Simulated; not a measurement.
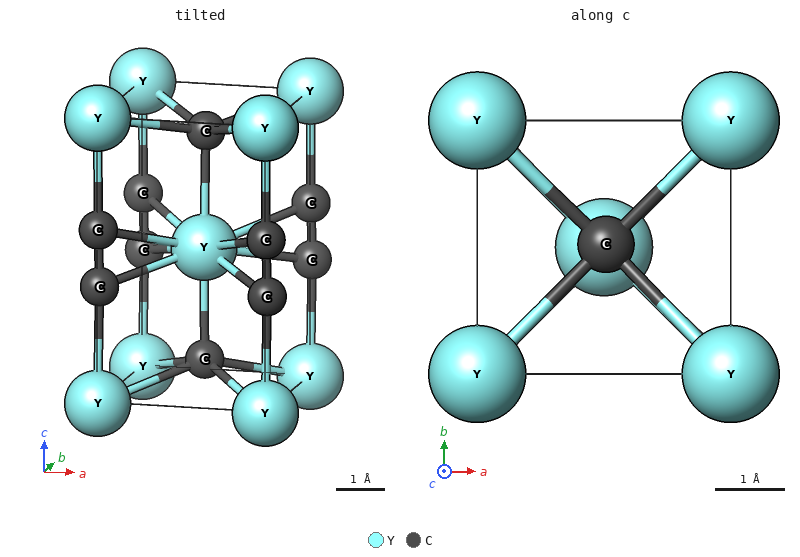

An orthographic ball-and-stick view of the structure, slightly off an axis and along the c axis. The parallelepiped is the drawn cell (a repeat of the simulation cell).

Cell constants: a = 3.67 Å, b = 3.67 Å, c = 6.19 Å, α = 90.00°, β = 90.00°, γ = 90.00°.

> What composition does the cell have?

YC$_{2}$. The cell holds 2 Y, 4 C, counting shared atoms by their share.

> Which atoms are bonded to Y?

Each Y has ten C at about 2.4 to 2.7 Å.

> Does the bonding give isolated units, chains, sheets or a framework?

The bonds build a three-dimensional framework.

Its origin is a structure listed in the Materials Project. Earlier steps of the study may have refined or changed the cell and positions. It was set up as input for a calculation with the program.

The PBE single point behind this (3 atoms in its input) lasted 0.07 s of wall time on one thread (processor not recorded). The program was a development build.
